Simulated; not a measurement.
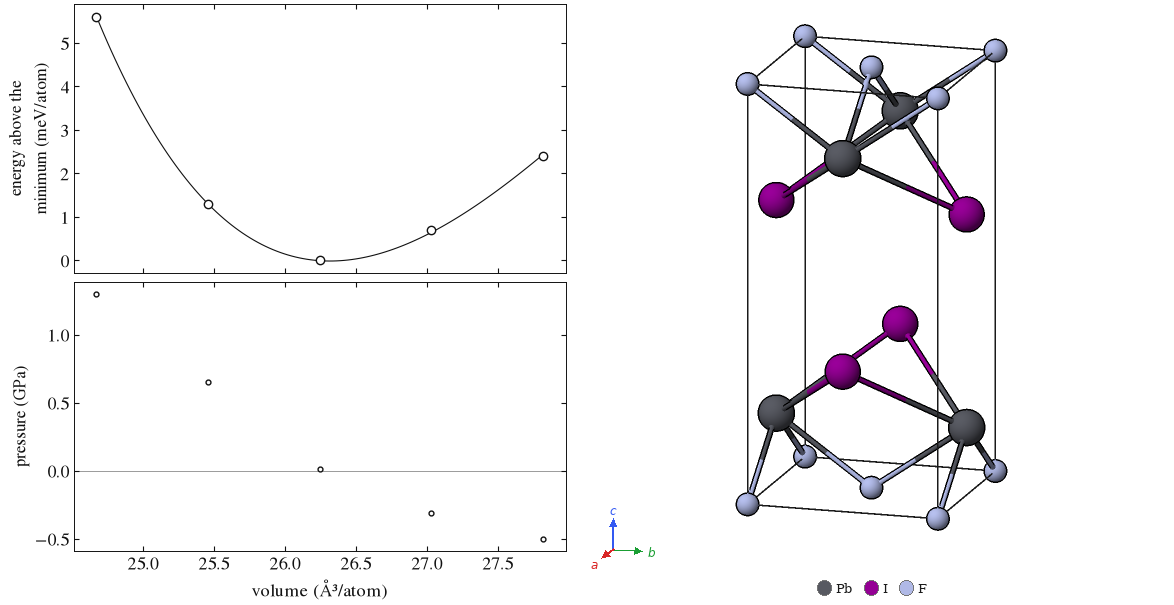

Plotted: energy above the minimum and pressure against volume for PbIF, space group P4/nmm (No. 129). The conventional cell is drawn beside the plot.

The given structure:
```xyz
6
Lattice="4.1620 0.0000 0.0000 0.0000 4.1620 0.0000 0.0000 0.0000 9.0908" Properties=species:S:1:pos:R:3 pbc="T T T"
Pb    2.0810    0.0000    1.4570
Pb    0.0000    2.0810    7.6337
I     2.0810    0.0000    6.0646
I     0.0000    2.0810    3.0262
F     0.0000    0.0000    0.0000
F     2.0810    2.0810    0.0000
```

Method: third-order Birch-Murnaghan fit to density functional energies at scaled volumes of the given relaxed cell, shape and atoms relaxed at each volume (as far as symmetry leaves them free); energies count from the fitted minimum; plane waves with PAW datasets, Γ-centred k mesh. Level: PBEsol, no spin polarisation.

```
       setting     value
   wave cutoff    420 eV
        k mesh     6×6×4
   occupations  Gaussian
smearing width   0.02 eV
```

How stiff is the solid, and where is its volume at rest?

Answer. A third-order Birch–Murnaghan fit gives V0 = 26.32 Å³/atom, B0 = 12.6 GPa.

Read off the course of the pressure.

Answer. It falls from 1.30 GPa at volume 24.671 Å³/atom to −0.50 GPa at 27.821 Å³/atom, and changes sign near 26.27 Å³/atom.

Keep in mind: pressure derivative unusual.

Wall times with 6 atoms in the input, where recorded: PBEsol fixed-volume relaxation (4 runs), 63 to 97 s each; PBEsol cell relaxation, 2.2 min. They ran on one thread of Arm Neoverse V2. Launch command: `dft run input.yaml --threads 1 --pin off --max-ram 2560MiB --backend cpu --events-out ev --progress --plain --runs-dir out`. The times give a sense of scale, and aren't a controlled comparison. The hosts were shared, and the program was a development build.
